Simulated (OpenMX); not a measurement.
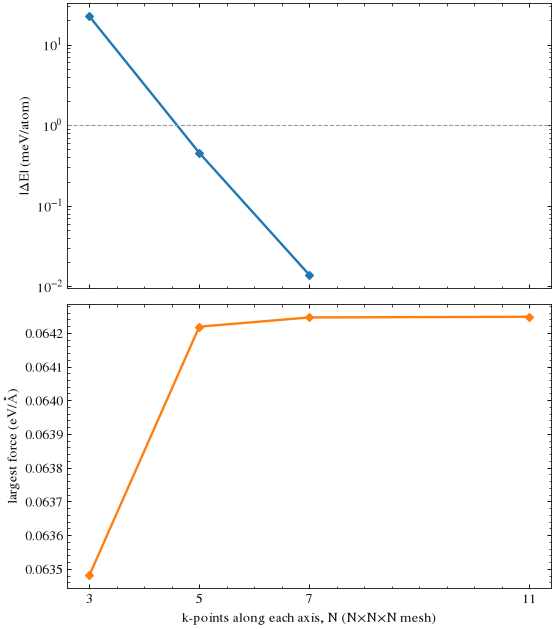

Convergence test: the k-point mesh is varied and all else is held.
- system: NaI (P1, 2 atoms in the cell)
- method: Kohn-Sham DFT of a periodic cell, PBE, OpenMX 2013 PBE set (OpenMX 3.8.5); Fermi–Dirac smearing of 0.05 eV
ΔE is the free energy less its value at the densest setting, 11×11×11.
Dashed lines or grey bands mark the tolerance: 1 meV/atom.

> From which setting is the free energy converged to 1 meV/atom?

The free energy is within 1 meV/atom of the densest setting's value from 5×5×5 on. It is off by 22 meV/atom at 3×3×3 (always above it). The system has a gap, so the error falls steeply with the mesh.

> And the largest force, to 0.005 eV/Å?

The largest force is within 0.005 eV/Å of the densest setting's value at every setting shown, 3×3×3 included. The largest deviation is 0.0008 eV/Å.

Timing: 4 timed runs behind this (PBE single point; inputs of 2 atoms) took 74 s to 1.8 min of wall time each, on one thread of Arm Neoverse V2. Launch command: `openmx NaI.dat -nt 1 > NaI.std`. The hosts were shared with other jobs.
